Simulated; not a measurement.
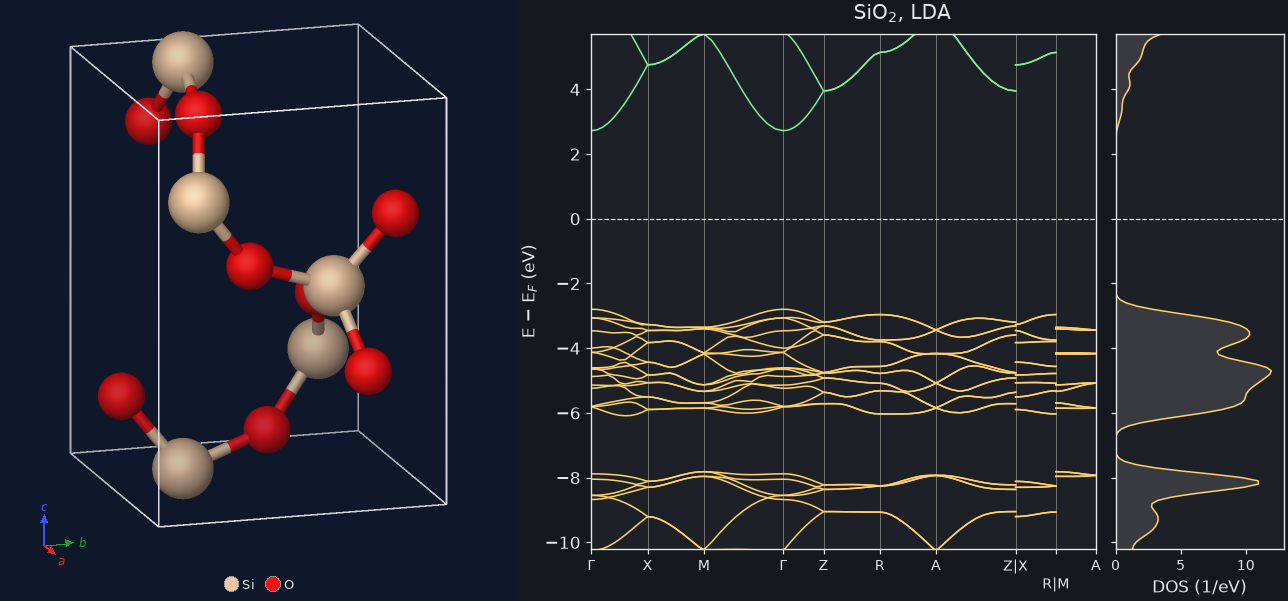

Band structure and density of states, beside the structure. Energies are counted from the Fermi level. The DOS curve is built from the levels of the k mesh with Gaussians 0.55 eV wide, which also blur the band edges; ripples of that width can come from the mesh.

System: SiO₂, space group P4_12_12, 12 atoms in the cell.

```xyz
12
Lattice="4.9820 0.0000 0.0000 0.0000 4.9820 0.0000 0.0000 0.0000 6.9630" Properties=species:S:1:pos:R:3 pbc="T T T"
Si    3.9805    1.0015    5.2222
Si    3.4925    3.4925    3.4815
Si    1.0015    3.9805    1.7408
Si    1.4895    1.4895    0.0000
O     0.5155    1.1951    5.7227
O     1.2959    3.0065    0.5004
O     4.4665    3.7869    2.2412
O     3.6861    1.9755    3.9819
O     3.0065    1.2959    6.4626
O     3.7869    4.4665    4.7218
O     1.9755    3.6861    2.9811
O     1.1951    0.5155    1.2403
```

Method: LDA, built-in PAW, no spin polarisation, no spin-orbit coupling, 6×6×4 k mesh, 420 eV cutoff.

**Metal, semiconductor or insulator, and what is the gap?**

The material is gapped. The gap along this path is 5.52 eV and direct: both edges lie at Γ.

**How many bands meet at the valence-band top?**

The top valence level at Γ is a single band, not degenerate (spin aside).

**What are the direct gaps at X, R and Z?**

The direct gaps are 8.03 eV at X, 8.10 eV at R and 7.14 eV at Z.

The cell was measured hot, at 340 K. The PAW data sets were made with another functional. LDA, GGA and most meta-GGA functionals understate gaps. The usual form of SiO2 is α-quartz.

Run time: the LDA band structure behind this (12 atoms in its input) took 11 s of wall time on 4 threads of Intel Xeon 6975P-C (Granite Rapids), with a peak memory of 0.98 GiB. The command was `dft run input.yaml --threads 4 --pin off --max-ram 11264MiB --backend cpu --events-out ev --progress --plain --runs-dir out`. The host was shared with other jobs. The program was a development build.
